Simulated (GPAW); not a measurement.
# Cu2O (Cuprite) (Pn-3m) in GPAW: further runs, part 2 of 2

GPAW 26.7.0.

## 3. Band structure, BLYP

run.py reads:

```python
from ase import Atoms
from ase.dft.bandgap import bandgap
from ase.io import write
from ase.units import GPa
from gpaw import GPAW, PW, setup_paths

setup_paths.insert(0, '.')

atoms = Atoms(['Cu', 'Cu', 'Cu', 'Cu', 'O', 'O'],
              cell=[[4.26, 0.0, 0.0],
                    [0.0, 4.26, 0.0],
                    [0.0, 0.0, 4.26]],
              scaled_positions=[[0.75, 0.25, 0.75],
                                [0.75, 0.75, 0.25],
                                [0.25, 0.75, 0.75],
                                [0.25, 0.25, 0.25],
                                [0.5, 0.5, 0.5],
                                [0.0, 0.0, 0.0]],
              pbc=True)

calc = GPAW(mode=PW(800),
            xc='BLYP',
            kpts={'size': (5, 5, 5), 'gamma': True},
            occupations={'name': 'fermi-dirac', 'width': 0.05},
            nbands=51,
            convergence={'density': 1e-05, 'energy': 1e-05},
            eigensolver='davidson',
            maxiter=150,
            txt='gpaw.txt')
atoms.calc = calc
energy = atoms.get_potential_energy()
forces = atoms.get_forces()
stress = atoms.get_stress()
calc.write('gs.gpw')
write('result.traj', atoms)
print(f'Energy: {energy:.6f} eV')
print('Forces (eV/A):')
print(forces.round(4))
print('Stress (GPa):', (stress / GPa).round(3))
print('Fermi level:', round(calc.get_fermi_level(), 4), 'eV')
print(f'Gap: {bandgap(calc)[0]:.4f} eV, direct: {bandgap(calc, direct=True)[0]:.4f} eV')

path = atoms.cell.bandpath('GXMGRX,MR', npoints=80, eps=1e-4)
bs_calc = calc.fixed_density(kpts=path, symmetry='off', nbands=72,
                             convergence={'bands': 'CBM+6.0', 'eigenstates': 1e-6}, txt='bands.txt')
bs = bs_calc.band_structure()
bs.write('bs.json')
print(f'Gap on the path: {bandgap(bs_calc)[0]:.4f} eV')
```

Potentials or basis: PAW data sets generated in the run's folder for this functional, pw.

Launch:

```bash
$ gpaw-setup -f BLYP Cu O
$ OMP_NUM_THREADS=1 python run.py
```

Run time: 5 min. Hardware: 1 thread of Arm Neoverse V1, shared host; peak memory 0.7 GiB.

Results (log left out):

```
Free energy             : -24.9664 eV
Pressure                : 8.8 GPa
Band gap on the k mesh  : 0.67 eV, direct
Band gap along the path : 0.67 eV, direct
```

Levels at the corners of the path, in eV from the valence-band top:
```
point  band 25  band 26  band 27  band 28  band 29  band 30  band 31  band 32
    Γ    -1.57     0.00     0.00     0.00     0.67     1.45     1.45     7.98
    X    -1.19    -1.19    -0.39    -0.39     2.39     2.39     4.40     4.40
    M    -1.21    -1.21    -0.65    -0.65     2.09     2.09     3.99     3.99
    Γ    -1.57     0.00     0.00     0.00     0.67     1.45     1.45     7.98
    R    -0.95    -0.58    -0.58    -0.58     2.66     2.66     2.66     4.97
    X    -1.19    -1.19    -0.39    -0.39     2.39     2.39     4.40     4.40
    M    -1.21    -1.21    -0.65    -0.65     2.09     2.09     3.99     3.99
    R    -0.95    -0.58    -0.58    -0.58     2.66     2.66     2.66     4.97
```

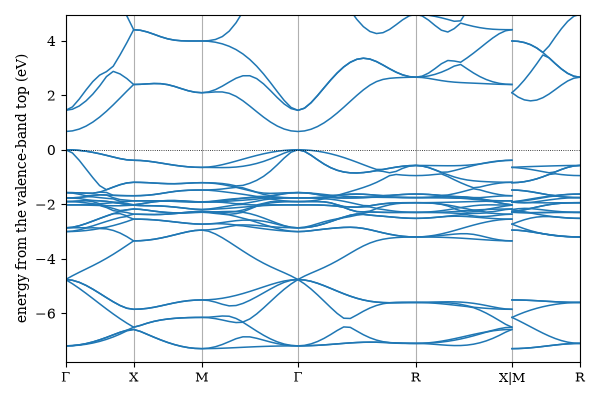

Bands along the path. Deeper bands lie below the picture.

## 4. Equation of state, PBE

run.py reads:

```python
from ase.eos import EquationOfState
from ase.io import Trajectory, read
from ase.units import GPa
from gpaw import GPAW, PW

atoms = read('Cu2O.xyz')

traj = Trajectory('eos.traj', 'w')
volumes, energies = [], []
for x in [0.94, 0.96, 0.98, 1.0, 1.02, 1.04, 1.06]:
    a = atoms.copy()
    a.set_cell(atoms.cell * x**(1 / 3), scale_atoms=True)
    calc = GPAW(mode=PW(800),
                xc='PBE',
                kpts={'size': (5, 5, 5), 'gamma': True},
                occupations={'name': 'fermi-dirac', 'width': 0.05},
                nbands=51,
                convergence={'density': 1e-05, 'energy': 1e-05},
                maxiter=150,
                txt=f'eos-{x:.2f}.txt')
    a.calc = calc
    energies.append(a.get_potential_energy(force_consistent=True))
    volumes.append(a.get_volume())
    p = -a.get_stress()[:3].mean() / GPa
    calc.write(f'eos-{x:.2f}.gpw')
    traj.write(a)
    print(f'{x:.2f} {volumes[-1]:10.4f} A^3 {energies[-1]:14.6f} eV {p:9.3f} GPa', flush=True)

v0, e0, B = EquationOfState(volumes, energies, eos='birchmurnaghan').fit()
print(f'V0 = {v0:.4f} A^3, E0 = {e0:.6f} eV, B0 = {B / GPa:.2f} GPa')
```

Cu2O.xyz reads:

```xyz
6
Lattice="4.2600000000 0.0000000000 0.0000000000 0.0000000000 4.2600000000 0.0000000000 0.0000000000 0.0000000000 4.2600000000" Properties=species:S:1:pos:R:3 pbc="T T T"
Cu     3.1950000000      1.0650000000      3.1950000000
Cu     3.1950000000      3.1950000000      1.0650000000
Cu     1.0650000000      3.1950000000      3.1950000000
Cu     1.0650000000      1.0650000000      1.0650000000
O      2.1300000000      2.1300000000      2.1300000000
O      0.0000000000      0.0000000000      0.0000000000
```

Potentials or basis: GPAW PAW data sets (gpaw-data 1.2.1), pw.

Launch:

```bash
$ OMP_NUM_THREADS=1 python run.py
```

Run time: 5.5 min. Hardware: 1 thread of Arm Neoverse V1, shared host; peak memory 0.36 GiB.

Results (log left out):

```
Equilibrium volume                      : 13.53 Å³/atom
Bulk modulus                            : 111 GPa
Pressure derivative of the bulk modulus : 4.7
```

Energy against volume, from the lowest point:
| volume (Å³/atom) | energy (meV/atom) |
| --- | --- |
| 12.112 | 62.95 |
| 12.369 | 40.37 |
| 12.627 | 23.36 |
| 12.885 | 11.26 |
| 13.142 | 3.64 |
| 13.400 | 0.06 |
| 13.658 | 0.00 |

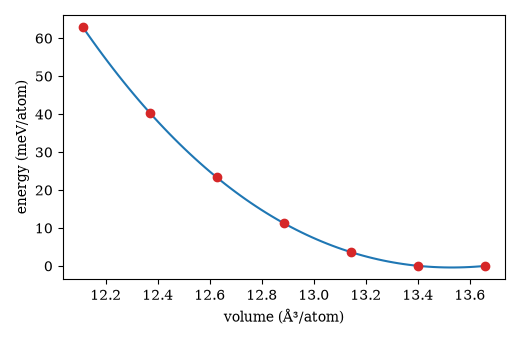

The points and the Birch-Murnaghan fit.

Caveat: the run has no spin polarisation, which matters if the crystal is magnetic. PBE usually gives volumes a little too large and moduli too small.

## 5. The runs side by side

```csv
task,level,potentials or basis,eigensolver,band path,band points,V0 (Å³/atom),B0 (GPa)
equation of state,PBEsol,"PAW data sets generated in the run's folder for this functional, pw",-,-,-,12.87,128
band structure,BLYP,"PAW data sets generated in the run's folder for this functional, pw",davidson,"GXMGRX,MR",80,-,-
equation of state,PBE,"GPAW PAW data sets (gpaw-data 1.2.1), pw",-,-,-,13.53,111
```

Alike in all rows: no spin polarisation; cell as given; k mesh 5 × 5 × 5; cutoff (eV) 800; smearing fermi-dirac 0.05 eV.

Caveats: the run has no spin polarisation, which matters if the crystal is magnetic (some runs).

Total energies depend on the potentials used, so only differences within one code and one set of settings carry meaning.

## 6. How close it comes

Step 2. Against the measured bulk modulus of Cu2O, 112 GPa (quoted in “Phonons, Nature of Bonding and Their Relation to Anomalous Thermal Expansion Behavior of M2O (M=Au, Ag, Cu)”, 2013, arxiv:1311.4701), the calculated 128 GPa is off by +14.1 %. The fit is for a static lattice scaled at fixed shape and fixed fractional positions.

Step 3. Measured gap of Cu2O: 2.17 eV (direct; quoted in “Importance of surface oxygen vacancies for ultrafast hot carrier relaxation and transport in Cu2O”, 2021, arxiv:2103.03167). This calculation gives 0.67 eV (-1.50 eV). The value is that of BLYP, without temperature or zero-point motion. Semilocal functionals fall short of measured gaps as a rule.

Step 4. Measured bulk modulus of Cu2O: 112 GPa (quoted in “Phonons, Nature of Bonding and Their Relation to Anomalous Thermal Expansion Behavior of M2O (M=Au, Ag, Cu)”, 2013, arxiv:1311.4701). This calculation gives 111 GPa (-1.1 %). The fit is for a static lattice scaled at fixed shape and fixed fractional positions.
